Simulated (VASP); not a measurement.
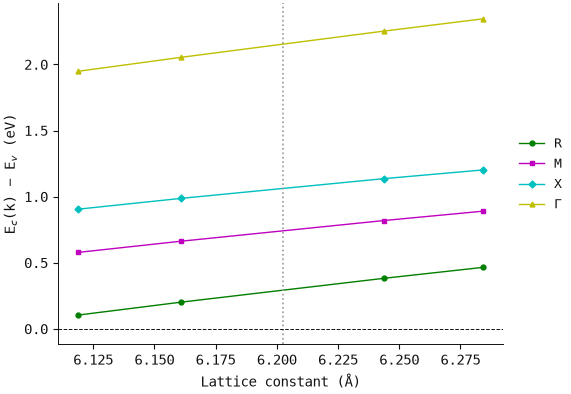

Lowest conduction level at each named k point, counted from the valence-band top at R. One run is left out (dotted line).

System: cubic perovskite-type CsSnI3, space group Pm-3m, 5 atoms in the cell. The cell is scaled uniformly. VASP 6.6.1; PBE with D3(BJ) dispersion, VASP PAW PBE potentials, release 64 (Cs_sv, I, Sn_d), no spin polarisation, no spin-orbit coupling, 4×4×4 k mesh, 520 eV cutoff, Gaussian smearing of 0.02 eV.

| cell | R (eV) | M (eV) | X (eV) | Γ (eV) | pressure (GPa) |
| --- | --- | --- | --- | --- | --- |
| a = 6.119 Å | 0.10 | 0.58 | 0.91 | 1.95 | 0.8 |
| a = 6.161 Å | 0.20 | 0.66 | 0.99 | 2.05 | 0.4 |
| a = 6.244 Å | 0.38 | 0.82 | 1.14 | 2.25 | −0.4 |
| a = 6.284 Å | 0.46 | 0.89 | 1.20 | 2.35 | −0.7 |

> Estimate the values at a = 6.203 Å.

Fits through the other points against the logarithm of the volume give 0.29 eV at R, 0.74 eV at M, 1.06 eV at X and 2.15 eV at Γ (straight lines). The run itself gives 0.29, 0.74, 1.06 and 2.15 eV, within 0.01 eV of the estimates.

The cell was measured hot, at 500 K. LDA, GGA and most meta-GGA functionals understate gaps. CsSnI3 is cubic only at high temperature; at room temperature it is distorted. Spin-orbit coupling is left out, which matters for I and Sn.

Time and hardware: 5 timed runs behind this (PBE+D3(BJ) equation of state; inputs of 5 atoms) needed 29 to 36 s of wall time each (median 33 s), on 2 MPI ranks of Intel Xeon Platinum 8488C (Sapphire Rapids). Launch command: `mpirun -np 2 vasp_std > vasp.out`. The hosts were shared with other jobs, which can slow a run.
